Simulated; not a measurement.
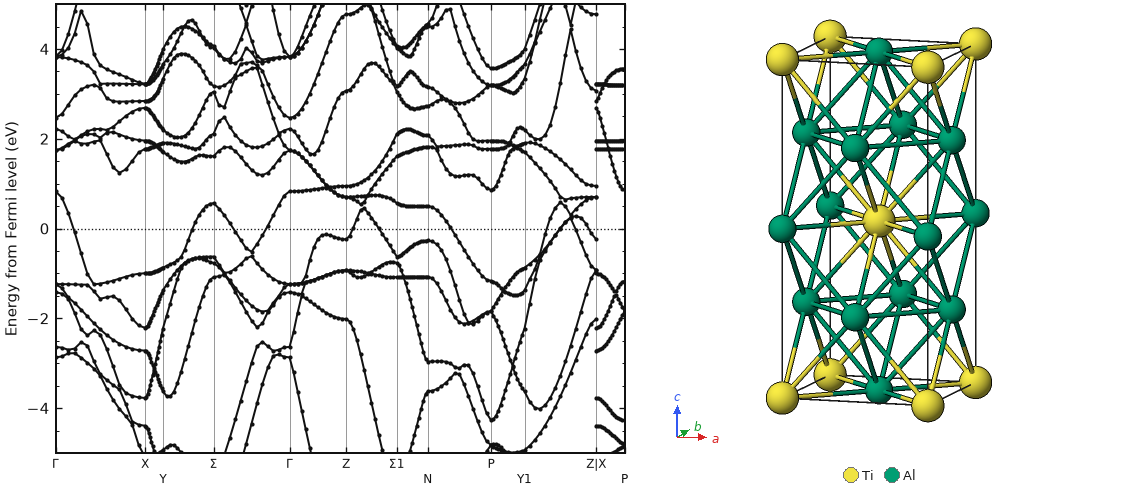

Band structure of TiAl3, space group I4/mmm (No. 139), 4 atoms in the primitive cell (a = 3.822 Å, c = 8.561 Å (tetragonal axes)), beside the structure. Level of theory: PBE, built-in PAW, no spin polarisation, no spin-orbit coupling, 8×8×8 k mesh, 420 eV cutoff, Fermi-Dirac smearing of 0.05 eV. Energies are counted from the Fermi level.

A metal: 3 bands cross the Fermi level along this path. Bands cross the Fermi level on Γ–X, Y–Σ, Σ–Γ, Z–Σ1, N–P and Y1–Z, and not on X–Y, Γ–Z, Σ1–N, P–Y1 and X–P. At Γ the nearest levels lie 1.24 eV below and 0.83 eV above the Fermi level.

The k mesh is thin for a metal, so its Fermi level is uncertain. The cell comes from a database of computed structures, and whether it is the stable form of this composition wasn't checked. In reduced coordinates of the cell that was run, X is (0, 0, 0.5), Y is (−0.1, 0.1, 0.5), Σ is (−0.3, 0.3, 0.3), Z is (0.5, 0.5, −0.5), Σ1 is (0.3, 0.7, −0.3), N is (0, 0.5, 0), P is (0.25, 0.25, 0.25) and Y1 is (0.5, 0.5, −0.1).

A run of the PBE band structure behind this (4 atoms in its input) took 2.9 s of wall time on 2 threads of Intel Xeon Platinum 8488C (Sapphire Rapids), with a peak memory of 0.45 GiB. The host was shared, and the program was a development build.
